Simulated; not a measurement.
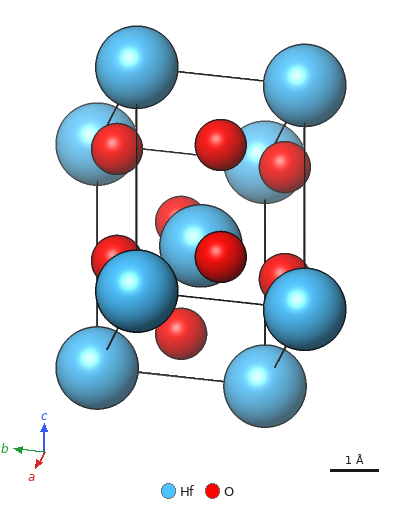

We look at a spheres-only model of the crystal from a general direction. Lines trace the edges of the conventional unit cell.

HfO2, space group Pmm2 (No. 25), a = 3.60 Å, b = 3.60 Å, c = 5.26 Å, α = 90.00°, β = 90.00°, γ = 90.00°.

Calculation details: DFT PBE, scalar-relativistic, plane waves, PAW; wavefunction cutoff 420 eV, k-points on a 6×6×4 grid, Gaussian smearing of 0.05 eV, no spin polarisation.

Question: What is the band gap, if any?

Answer: A semiconductor at this level, with a gap of 2.55 eV on the k-mesh (the true edges may lie between mesh points, so the gap can be somewhat smaller).

Question: Which way would the volume go on relaxing?

Answer: The computed pressure is 11.1 GPa (compressed: it would expand). The stress isn't hydrostatic: its largest component is 38.4 GPa in size.

Provenance: a structure listed in the Materials Project. The cell was then strained or its atoms displaced on purpose. The program was used for an electronic-structure calculation on it.

At this level of theory the run's own cell isn't at rest (compressed, at 11 GPa and forces up to 8.9 eV/Å), so its distances can differ from those at equilibrium, the more so the softer the solid.

Run time: the PBE single point behind this (6 atoms in its input) took 7 s (wall time) on 2 threads of Intel Xeon Platinum 8488C (Sapphire Rapids), with a peak memory of 0.45 GiB. Command: `dft run input.yaml --threads 2 --pin off --max-ram 5120MiB --backend cpu --events-out ev --progress --plain --runs-dir out`. The host was shared, and the program was a development build.
